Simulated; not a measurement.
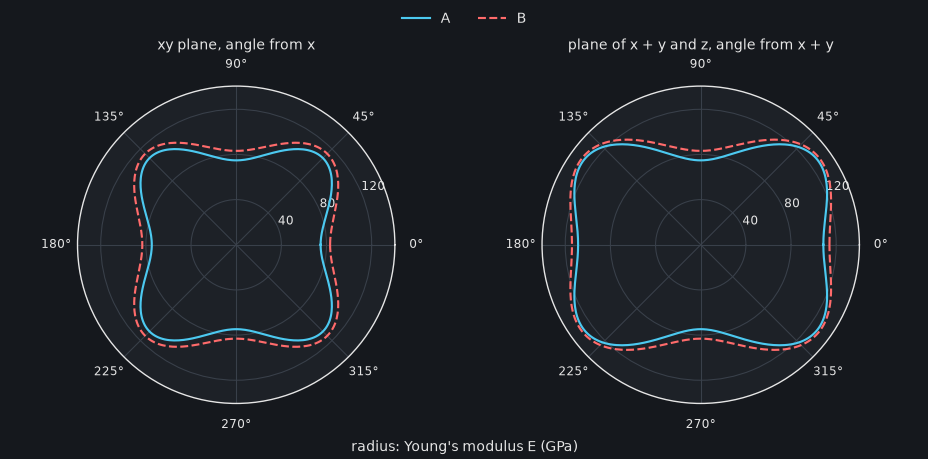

The figure compares two calculations of the directional Young's modulus. The first is for AlAs, space group F-43m (No. 216).

The given structure:
```
CELL_PARAMETERS angstrom
0.00000 2.83040 2.83040
2.83040 0.00000 2.83040
2.83040 2.83040 0.00000
ATOMIC_POSITIONS crystal
As 0.75000 0.75000 0.75000
Al 0.00000 0.00000 0.00000
```

Calculation: plane-wave DFT, no spin polarisation; elastic constants in Voigt order on the axes of the given cell. Level: LDA.

```
         setting            value
          k mesh            6×6×6
     occupations            fixed
      potentials       built-in PAW
     wave cutoff           420 eV
  density cutoff          1680 eV
program settings  xc grid level 1
```

In the second, Al is replaced by Ga on all its sites, which gives GaAs in the same structure (cell of 22.59 Å³/atom against 22.67).

Q: Which of A and B is the second calculation, and what did the change do?

A: B. The bulk modulus falls from 70.5 to 65.8 GPa (−6.7 %), the shear modulus rises from 41.3 to 44.7 GPa (+8.2 %), the least Young's modulus over all directions rises from 74.8 to 83.2 GPa (+11 %) and the largest rises from 127.9 to 130.1 GPa (+1.7 %).

Timing: of two timed runs behind this (LDA elastic-constant; inputs of 2 atoms), the shorter needed 29 s of wall time and the longer 32 s, on 2 threads of Intel Xeon at 2.5 GHz (Skylake/Cascade Lake). Launch command: `dft run input.yaml --threads 2 --pin off --max-ram 5632MiB --backend cpu --events-out ev --progress --plain --runs-dir out`. The hosts were shared with other jobs. The program was a development build.
